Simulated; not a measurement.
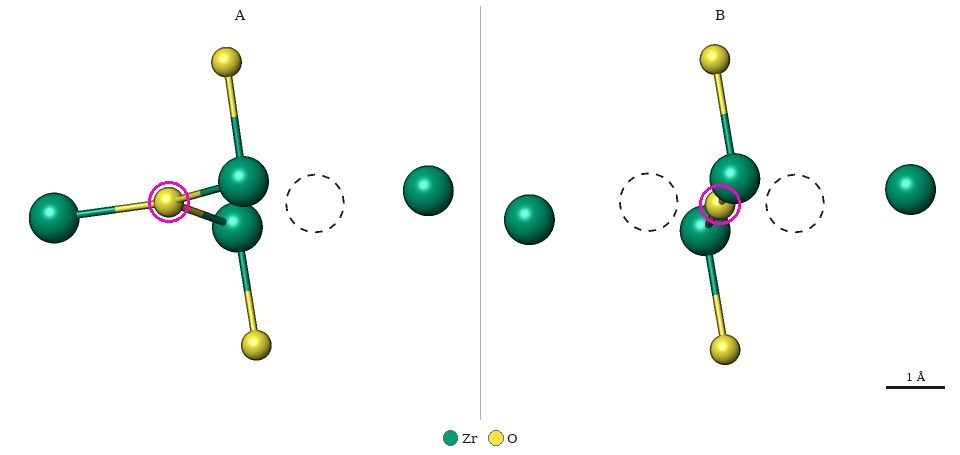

A vacancy jump of oxygen in ZrO2 (I4_1/amd phase), in a neutral cell with 17 atoms, whose images lie 5.7 Å apart. One frame is the relaxed vacancy; in the other the neighbouring O atom (ringed) was set half-way along its jump of 2.60 Å and all atoms were relaxed in the symmetry of that start. Dashed circles mark empty sites. Style: ball-and-stick. Shown: the slice 3.8 Å thick through the jump, out to 3.7 Å from its middle, across the jump.

Theory: DFT PBE, scalar-relativistic, plane waves, PAW. Set-up: plane-wave cutoff 420 eV; k-point mesh 4 × 4 × 4; occupations gaussian; smearing width 0.05 eV; no spin polarisation; atoms relaxed in a fixed cell; force threshold 0.02 eV/Å.

Q: Which frame is the half-way one, and how far apart are the two in energy?

A: Frame B is the half-way start after relaxation. It lies 2.29 eV above the relaxed vacancy. The atom stays half-way, on the straight line. The symmetry of the start was kept and can hold it there, so for a path with one hump at the middle this is the barrier or an upper bound to it. There it has 2 Zr as nearest neighbours, the closest at 1.92 Å. The gap on the mesh is 0.84 eV with the relaxed vacancy and 0.14 eV half-way.

Limits of the set-up: the periodic images lie only 5.7 Å apart, so the values are limited by the cell's size.

Timing: of two of the runs behind this (PBE relaxation; inputs of 17 atoms), the shorter took 70 s of wall time and the longer 2.3 min, on 4 threads of Arm Neoverse V2. Launch command: `dft run input.yaml --threads 4 --pin off --max-ram 9216MiB --backend cpu --events-out ev --progress --plain --runs-dir out`. The hosts were shared with other jobs. The program was a development build.
